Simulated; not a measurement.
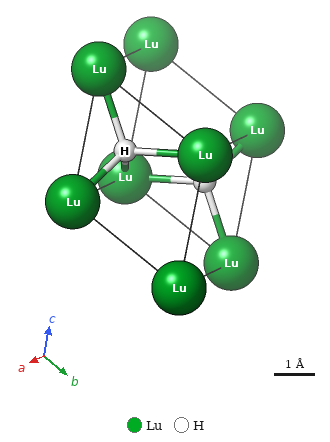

Figure 1. The structure (ball-and-stick view of the reduced cell, seen slightly off an axis). An atom can appear more than once, as a periodic image.

Run report: LuH2, field-gradient calculation

LuH2 (3 atoms in the cell), computed with DFT, LDA, all-electron PAW with datasets made for the crystal, scalar-relativistic, no spin polarisation.

The structure derives from an entry of the Crystallography Open Database. It belongs to a series of runs on one base structure; here: zz strain of +2 %, crystal datasets.

The program's output
```
hamiltonian.pseudopotentials.datasets: crystal makes datasets for this crystal and solves the spheres of its atoms anew in each pass: cutoff 360.0 eV, the density's 1440.0 eV; recipe 488a1b833521.33, for an error of 0.50 meV an atom under PBE, 1.5 meV for the cell; an energy difference from a run of another recipe may be off by several times the error for the cell, under r2SCAN by more, where some 0.1 meV an atom stays at smaller errors; H in spheres of 0.815 Å, 1 of its electrons in bands; Lu in spheres of 1.376 Å, 25 of its electrons in bands
band count auto-derived: 20 (N_el = 27.0; filled up to band 14; 18 by the electrons, moments and atoms)
Lu: output.efg is read without spin–orbit coupling, which moves field gradients at and beside such atoms by some per cent and up to a factor of two; PAW files take it under magnetization.noncollinear and magnetization.spin_orbit
Engine: dft, x86_64-unknown-linux-gnu
Pseudopotentials: kind: all_electron
Pseudopotential: Lu, paw, valence charge 25, recommended cutoff 360 eV (normal), crystal/all_electron/lda/scalar/gaussian/Lu, Koelling and Harmon's equation, gaussian nucleus
Pseudopotential: H, paw, valence charge 1, recommended cutoff 360 eV (normal), crystal/all_electron/lda/scalar/gaussian/H, Koelling and Harmon's equation, gaussian nucleus
Functional definition: SPW92
  exchange = slater_x
  correlation = pw_c
Crystal: 3 atoms, lattice volume = 32.510 Å³
Basis set: ecut = 360 eV, 531 PW (Γ)
Bands: 20, of which v1, the nominal top of the filled ones, is band 14 counted from 1 (13 counted from 0)
Symmetry: 16 space group operations
Space group: I4/mmm (ITA 139), of the structure as read, at distance tolerance 3.2e-5 Å
k-points: 59 of 512
Non-local potential: Lu, projectors of the file, l = 0: 2, l = 1: 2, l = 2: 1, l = 3: 2
Non-local potential: H, projectors of the file, l = 0: 1, l = 1: 1
PAW form: soft (Blöchl's): semilocal exchange-correlation on the pseudo side does not see the compensation charge
PAW one-centre angular grid: Lu, 590 points (default); XC on its mesh's 1827 points in the sphere
PAW one-centre angular grid: H, 110 points (default); XC on its mesh's 2091 points in the sphere
Initial density: superposition of atomic densities (neutral atoms: chi_scale 0, normalization atom)
Initial wavefunctions: pseudopotential atomic-orbital guess
Functional: x = slater, c = lda
iter 1 solved again at ethr=5.74e-3 eV; its pass at ethr=1.00e-1 eV (dr2=1.55e0 eV) is discarded
SCF iter   1: F=—  HF=-396037.828216 eV  |F-HF|=—  |Δ(HF+E_count)|=         —  Δρ=6.77e-2  dr2=1.52e0  ethr=5.74e-3  ⟨swp⟩=2.3  Hψ=5934  notcnv=0
preconditioner: auto → Kerker (q_TF=auto, 2.645 Å⁻¹)  [metal: Δε(μ)=0.023 eV  Ē_g=15.156 eV  σ=0.020 eV  W_gap=0.29  n_scr=14 (ndim 8)  ℏωp=32.6 eV  f_vac=0.000  D(μ)=1.68/eV (n_scr^D=14)]
SCF iter   2: F=—  HF=-396037.451229 eV  |F-HF|=—  |Δ(HF+E_count)|=   3.77e-1  Δρ=3.90e-2  dr2=5.54e-1  ethr=5.65e-3  ⟨swp⟩=2.2  Hψ=2373  notcnv=0  defer=3
iter 3 solved again at ethr=9.60e-5 eV; its pass at ethr=2.05e-3 eV (dr2=2.59e-2 eV) is discarded
SCF iter   3: F=—  HF=-396037.247339 eV  |F-HF|=—  |Δ(HF+E_count)|=   2.04e-1  Δρ=7.87e-3  dr2=2.57e-2  ethr=9.60e-5  ⟨swp⟩=2.1  Hψ=5436  notcnv=0  defer=2
SCF iter   4: F=—  HF=-396037.231787 eV  |F-HF|=—  |Δ(HF+E_count)|=   1.56e-2  Δρ=6.08e-3  dr2=8.74e-3  ethr=9.51e-5  ⟨swp⟩=3.1  Hψ=3168  notcnv=0
SCF iter   5: F=—  HF=-396037.232907 eV  |F-HF|=—  |Δ(HF+E_count)|=   1.12e-3  Δρ=2.20e-3  dr2=1.32e-3  ethr=3.24e-5  ⟨swp⟩=2.6  Hψ=2393  notcnv=0  defer=1
SCF iter   6: F=—  HF=-396037.233815 eV  |F-HF|=—  |Δ(HF+E_count)|=   9.08e-4  Δρ=5.63e-4  dr2=1.23e-4  ethr=4.88e-6  ⟨swp⟩=2.1  Hψ=2533  notcnv=0
SCF iter   7: F=—  HF=-396037.233805 eV  |F-HF|=—  |Δ(HF+E_count)|=   1.01e-5  Δρ=2.45e-4  dr2=2.66e-5  ethr=4.56e-7  ⟨swp⟩=2.1  Hψ=1997  notcnv=0
SCF iter   8: F=—  HF=-396037.233801 eV  |F-HF|=—  |Δ(HF+E_count)|=   3.83e-6  Δρ=6.86e-5  dr2=2.59e-6  ethr=9.84e-8  ⟨swp⟩=2.2  Hψ=2026  notcnv=0
SCF iter   9: F=—  HF=-396037.233800 eV  |F-HF|=—  |Δ(HF+E_count)|=   1.07e-6  Δρ=1.94e-5  dr2=2.06e-7  ethr=9.60e-9  ⟨swp⟩=2.4  Hψ=2009  notcnv=0
SCF iter  10: F=-396037.233800 eV  HF=-396037.233800 eV  |F-HF|=2.60e-8  |Δ(HF+E_count)|=   4.94e-8  Δρ=3.79e-6  dr2=8.06e-9  ethr=7.62e-10  ⟨swp⟩=2.8  Hψ=2032  notcnv=0
SCF 1 converged in 10 iterations: F = -396037.233801 eV  dr2 = 8.06e-9
  Residual-converged pass: ⟨swp⟩=3.0  Hψ=2342  notcnv=0  max |occ|·‖R‖ = 6.2e-6 eV (tolerance 6.5e-6 eV)  dr2=7.90e-9  dr2_onsite=2.87e-8  max |Δocc| = 9.1e-12
  greatest PAW one-centre occupation: 0.998 electrons in one spin orbital (limit 2), on the Lu atom at site 0 (counted from 0), in its partial waves of l = 0
```

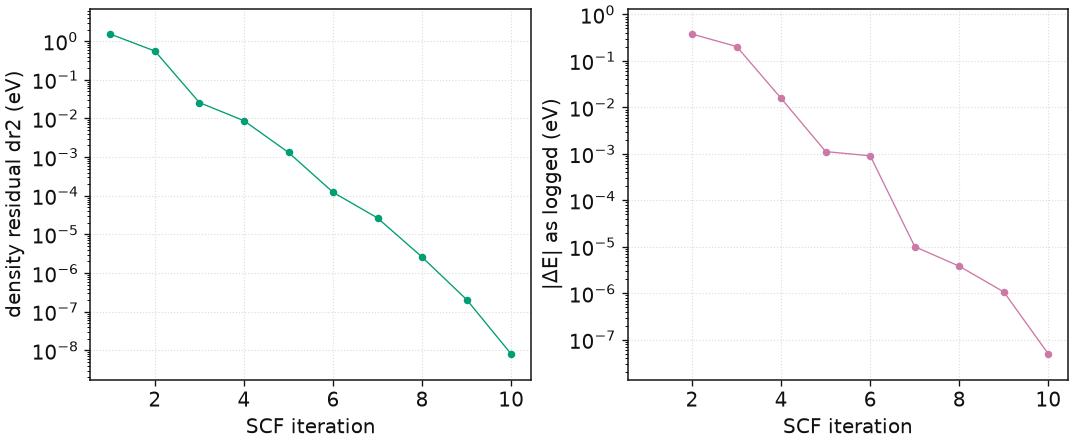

Figure 2. Convergence of the self-consistent field: density residual dr2 and size of the energy change against the SCF iteration. The residual falls at every step.

```
SCF converged after 10 iterations
Free energy (F): -396037.233801 eV
Harris-Foulkes:  -396037.233801 eV  (|F-HF|=2.60e-8)
Internal energy: -396037.231908 eV  (E = F + TS)
E sigma→0 (E₀):  -396037.232854 eV
Entropy (-TS):   -0.001892 eV (-0.631 meV/atom)
Past the cutoff: the bands carry plane waves up to 1.75 times it, of which those up to 1.5 times it add -0.000186 eV an atom, each by itself; the spheres take 0.000087 eV an atom off the energy for waves past 1.75 times it
By the cutoff:   a pressure is off by up to 0.006 GPa (1.2 times the spheres' own share and the shells' term, over an atom's volume, and 0.004 GPa: a bound that held against runs at twice the plane waves)
Past the cutoffs: a stress includes 0.0010 GPa for waves and charges beyond them, in addition to the slope of what the spheres take
In the spheres:  the bands' charges fall short by 1.2e-6 e at most (sound up to 1e-3)
Fermi energy:    13.896085 eV
--- Per-component energies (eV) ---
  E_band       = 8.085983
  E_kinetic    = 251.925284
  E_local      = -4451.230793  (includes V_loc(G=0)·N_el)
  E_nonlocal   = -1647.158730
  E_hartree    = 2198.060384
  E_xc         = -100.049837
  E_vxc        = -130.676211  (∫ρ·V_xc dr)
  E_paw        = -403000.209567  (= ΣΔE_a)
  E_vpaw       = -13324.681508  (= ΣTr[D̂ρ^β])
  E_ewald      = -4202.363135
  E_smearing   = -0.001892  (= −TS)
  E_closure    = 14913.794486  (closes the sum)
  Σ components = -396037.233801   (vs F -396037.233801, Δ=0.00e0)
  The terms above E_closure are by the made datasets' own strengths, without shells solved beside the bands.
--- Forces (eV/Å), atoms counted from 1 ---
  atom   1  Lu    -0.00000000    -0.00000000    -0.00000000
  atom   2  H      0.00000000    -0.00000000     0.00000000
  atom   3  H     -0.00000000     0.00000000     0.00000000
  max |Σ_I F_I| component: 1.73e-18 eV/Å
--- Stress (GPa, compression-positive) ---
       -8.191663       0.000000       0.000000
        0.000000      -8.191663       0.000000
        0.000000       0.000000      -8.348351
  P = ⅓ Tr σ = -8.2439 GPa (-82.439 kbar)
--- PAW observables at the nuclei: V_zz in 10²¹ V/m², potentials from the cell's mean, atoms counted from 1 ---
  atom   1  Lu V_zz =    -0.341463   η = 0.0000   by run symmetry: allowed
            electrostatic potential = -13862.664865 V   contact ρ = 6935312.316462 e/Å³
  atom   2  H  V_zz =    +0.010522   η = 0.0000   by run symmetry: allowed
            electrostatic potential = -47.317141 V   contact ρ = 2.737713 e/Å³
  atom   3  H  V_zz =    +0.010522   η = 0.0000   by run symmetry: allowed
            electrostatic potential = -47.317141 V   contact ρ = 2.737713 e/Å³
--- Band table (eV; the first three rows and the last of 59) ---
  k-point 0: bands = ["-42.3478", "-12.8900", "-12.8900", "-12.8855", "4.6621", "8.5246", "8.7987", "8.7987", "8.8007", "8.8626", "8.8653", "8.8653", "13.4463", "15.0469", "15.1826", "15.1826", "17.7340", "17.9926"]
  k-point 1: bands = ["-42.3449", "-12.9517", "-12.8971", "-12.8954", "5.0132", "8.5260", "8.7973", "8.8045", "8.8058", "8.8527", "8.8545", "8.8649", "12.1528", "15.2689", "15.3712", "16.8256", "17.5578", "17.7755"]
  k-point 2: bands = ["-42.3380", "-13.0999", "-12.9161", "-12.9140", "5.9249", "8.5331", "8.7975", "8.8142", "8.8152", "8.8331", "8.8366", "8.8656", "10.8124", "15.4470", "15.6023", "17.6597", "17.7576", "18.7919"]
  k-point 58: bands = ["-42.3228", "-13.2873", "-13.0206", "-13.0206", "8.5957", "8.7476", "8.8012", "8.8072", "8.8072", "8.8275", "8.8373", "8.8373", "9.7980", "11.5056", "19.5585", "19.6261", "19.6261", "20.3692"]
```

This output came from the following input.

Input
```yaml
crystal:
  lattice:
    - [0.0, 2.5165, 2.56683]
    - [2.5165, 0.0, 2.56683]
    - [2.5165, 2.5165, 0.0]
  atoms:
    - { symbol: Lu, position: [0.0, 0.0, 0.0] }
    - { symbol: H, position: [0.25, 0.25, 0.25] }
    - { symbol: H, position: [0.75, 0.75, 0.75] }
kpoints:
  mp_grid: { grid: [8, 8, 8] }
scf:
  occupations: { method: fermi_dirac, width: 0.02 }
hamiltonian:
  xc: lda
  pseudopotentials: { kind: all_electron, datasets: crystal }
output:
  forces: true
  stress: true
  eigenvalues: true
  efg: { contact_densities: true }
```

Command:
```bash
dft run input.yaml --threads 1 --pin off --max-ram 4096MiB --backend cpu --events-out ev --progress --plain --runs-dir out
```

Key numbers

```csv
quantity,value
outcome,converged
space group (tolerance 0.01 Å),I4/mmm (139)
electrons in bands,27
free energy,−396037.2338 eV
Fermi energy,13.896 eV
pressure,−8.24 GPa
field gradient V_zz (10²¹ V/m²),"Lu −0.34, H 0.0105, H 0.0105"
largest force (length of the vector),under 0.001 eV/Å
hardware,"1 thread of Intel Xeon (Sapphire Rapids), 32 GiB of memory available, shared host"
wall time,8.6 s
peak memory,0.54 GiB
```

Remarks

The program warns: the field gradients leave out spin–orbit coupling. The cell is under a tension of 8.2 GPa at this level, so it is not at its volume of zero pressure.
